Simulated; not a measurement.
```xyz
48
Lattice="8.4126 0.0000 -6.9051 -4.2063 -7.2855 -6.9051 -4.2063 7.2855 -6.9051" Properties=species:S:1:pos:R:3 pbc="T T T"
Ga   -4.2063    4.8570  -10.3519
In   -2.1222    1.2457  -10.3458
In   -2.0860    1.1843   -3.4670
In    4.2430   -2.4276  -10.3457
In   -0.0345    4.8571  -10.3719
In    2.1141    1.2105  -10.3593
In    2.0856    1.1820   -3.4407
In   -6.2921    1.2441  -10.3720
In   -4.2085   -2.4172  -10.3593
In   -2.1118    1.2066  -17.2643
In    4.2063    4.8570  -10.3634
In    0.0000   -2.4285  -10.3806
In   -2.0825   -1.2287   -6.8698
In   -4.2041    2.4537  -13.7748
In   -4.2063    2.4469   -6.9405
In    2.1091   -1.2135  -13.8131
In    2.0803   -1.2249   -6.8698
In    0.0000    2.4244  -13.8147
In    0.0036    2.4306   -6.9096
In    4.2026   -4.8550  -13.8147
In   -2.1191    6.0620   -6.9405
In    4.2040    2.4230   -6.9080
In    6.3254   -1.2235   -6.9405
In   -2.1067   -1.2095  -13.8131
P    -4.2063    4.8570   -7.9026
P    -2.0998    1.2029   -7.7482
P     6.3095    1.2154   -7.7749
P     4.1948   -2.4258   -7.7482
P     0.0009    4.8564   -7.7749
P     2.1027    1.2016   -7.7584
P    -2.0950   -6.0627   -7.7481
P     2.1022    1.2137  -14.6800
P    -4.1951   -2.4226   -7.7584
P    -2.1139    1.2210  -14.6635
P     0.0000   -2.4285  -14.6698
P     0.0000   -2.4285   -7.7850
P    -1.9847   -1.2860   -4.2585
P    -4.2034    2.5669  -11.1635
P     4.2215    2.4218  -11.2389
P     2.1294   -1.2202  -11.2177
P     1.9819   -1.2809   -4.2585
P     0.0019    2.4218  -11.2166
P     0.0049    2.4335   -4.3115
P     4.1996   -4.8553  -11.2166
P    -6.3111   -1.1977  -11.2389
P    -0.0183   -4.8768  -11.2177
P     2.0896    6.0614  -11.2389
P    -2.1110   -1.1884  -11.2177
```

The program warned that a starting moment wasn't kept; spin-polarised, but the moments vanished.

The calculation used DFT PBE, scalar-relativistic, plane waves, PAW.

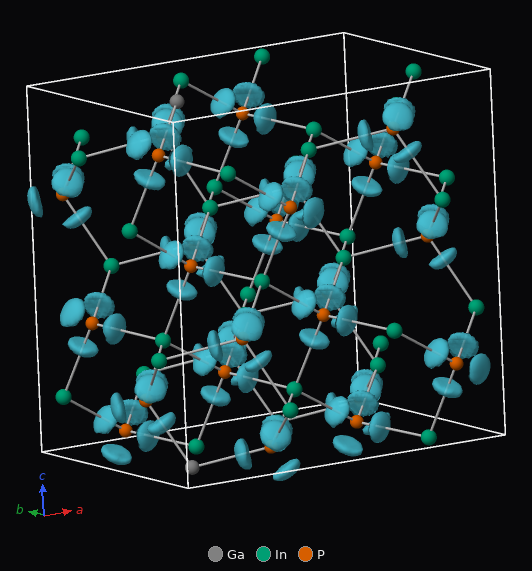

In23GaP24 (cell charge −1, with a compensating background) (cell with a defect). Isosurface of the ELF at 0.85 (cyan), seen slightly off an axis. Only the valence region is drawn (cores and ρ < 0.01 e/Å³ removed). Sticks mark near contacts.

Core electrons are frozen (PAW), and the valence fields are smoothed inside the atomic spheres.

Question: What do the ELF domains correspond to?

Answer: The ELF exceeds this value in four lobes of the valence shell of P pointing towards Ga (polar bonds) and 92 lobes of the valence shell of P pointing towards In (polar bonds), counted in one cell of 48 atoms. Any copies at cell faces, edges or corners count once. Along the contacts the grid gives the following. Ga–P (2.43 Å): the ELF peaks at about 0.90 in the valence shell of P, 0.9 Å from its nucleus, and is about 0.75 at the midpoint. In–P (2.57 Å): the ELF peaks at about 0.90 in the valence shell of P, 0.9 Å from its nucleus, and is about 0.55 at the midpoint.

Cost: a run of the PBE relaxation behind this (48 atoms in its input) took 4 min on 4 threads of Arm Neoverse V1, with a peak memory of 3.7 GiB. Launch command: `dft run input.yaml --threads 4 --pin off --max-ram 6144MiB --backend cpu --events-out ev --progress --plain --runs-dir out`. The host was shared, so the time is rough. The program was a development build.
